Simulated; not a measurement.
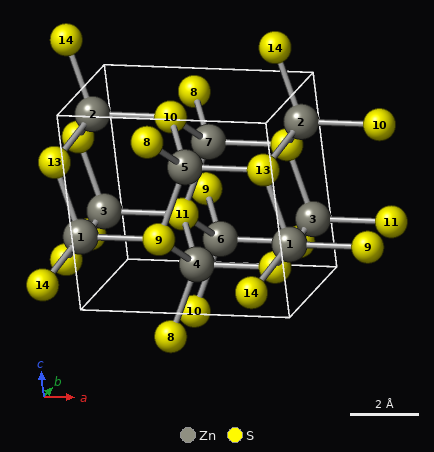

Starting structure of a defect cell of composition Zn7S8. A ball-and-stick model of the cell of the calculation, seen slightly off an axis.

Case: Zn vacancy (site b), charge +0, atoms relaxed at the host's cell.

The calculation used DFT PBE, scalar-relativistic, plane waves, PAW.

The input:
```yaml
crystal:
  lattice:
    - [0.0, 0.0, 6.3046430491]
    - [-3.8440669358, -6.6581192403, 0.0]
    - [7.6881338714, -1.0e-10, 0.0]
  atoms:
    - { symbol: Zn, position: [0.0002666737, 0.1666666667, 0.3333333333] }
    - { symbol: Zn, position: [0.0002666737, 0.6666666667, 0.8333333333] }
    - { symbol: Zn, position: [0.0002666737, 0.6666666667, 0.3333333333] }
    - { symbol: Zn, position: [0.5002666737, 0.3333333333, 0.1666666667] }
    - { symbol: Zn, position: [0.5002666737, 0.3333333333, 0.6666666667] }
    - { symbol: Zn, position: [0.5002666737, 0.8333333333, 0.1666666667] }
    - { symbol: Zn, position: [0.5002666737, 0.8333333333, 0.6666666667] }
    - { symbol: S, position: [0.3747333263, 0.1666666667, 0.8333333333], spin: 0.5 }
    - { symbol: S, position: [0.3747333263, 0.1666666667, 0.3333333333] }
    - { symbol: S, position: [0.3747333263, 0.6666666667, 0.8333333333] }
    - { symbol: S, position: [0.3747333263, 0.6666666667, 0.3333333333] }
    - { symbol: S, position: [0.8747333263, 0.3333333333, 0.1666666667], spin: 0.5 }
    - { symbol: S, position: [0.8747333263, 0.3333333333, 0.6666666667], spin: 0.5 }
    - { symbol: S, position: [0.8747333263, 0.8333333333, 0.1666666667] }
    - { symbol: S, position: [0.8747333263, 0.8333333333, 0.6666666667], spin: 0.5 }
  host:
    lattice:
      - [3.8440669357, 0.0, 0.0]
      - [-1.9220334678, 3.3290596202, 0.0]
      - [0.0, 0.0, 6.3046430491]
    atoms:
      - { symbol: Zn, position: [0.3333333333, 0.6666666667, 0.0002666737] }
      - { symbol: Zn, position: [0.6666666667, 0.3333333333, 0.5002666737] }
      - { symbol: S, position: [0.3333333333, 0.6666666667, 0.3747333263] }
      - { symbol: S, position: [0.6666666667, 0.3333333333, 0.8747333263] }
basis:
  ecutwfc: 420
  xc_grid: 2
kpoints:
  mp_grid: { grid: [2, 2, 2], shift: [0.0, 0.0, 0.0] }
hamiltonian:
  xc: pbe
scf:
  occupations: { method: gaussian, width: 0.01 }
output:
  forces: true
  stress: false
  eigenvalues: true
  populations: true
  charged_corrections:
    defect_position: [0.00026667, 0.16666667, 0.83333333]
    epsilon: [[9.0008, 0.0, 0.0], [0.0, 9.0008, 0.0], [0.0, 0.0, 9.6061]]
  write_density: true
  write_potential: true
  elf: true
  volumetric_format: npy
magnetization:
  spin_polarized: true
relax:
  adjacent_minimum: "off"
  f_tol: 0.025
  max_steps: 45
```

Command:
```bash
dft run input.yaml --threads 4 --pin off --max-ram 8192MiB --backend cpu --events-out ev --progress --plain --runs-dir out
```

Predict the outcome.

The largest moves, 0.047 Å, are those of Zn4, Zn5 and Zn7. Zn4 goes along [1 −1 −2]. By element the largest moves are Zn 0.047 Å, S 0.016 Å. The cell stays as it was. Among the contacts that change: Zn4–S8 2.356 → 2.323 Å, Zn4–S12 2.361 → 2.337 Å, Zn1–S12 2.356 → 2.333 Å, Zn1–S14 2.356 → 2.372 Å. Among the angles between lasting bonds that change: S9–Zn5–S10 109.3° → 107.2°, S8–Zn5–S13 109.6° → 111.8°. Over 2 accepted moves (3 points after the start) the energy falls by 35.6 meV per cell of the calculation. The largest force component goes from 0.29 to 0.02 eV/Å. 1 step only repeated the SCF at the same geometry.

Limits of the set-up: the k-point mesh may be coarse for a cell with partly filled bands; the periodic images lie only 6.3 Å apart, so the values are limited by the cell's size.

Timing: the PBE relaxation behind this (15 atoms in its input) needed 16 s of wall time on 4 threads of Arm Neoverse V2, with a peak memory of 0.9 GiB. The machine was shared, and the program was a development build.
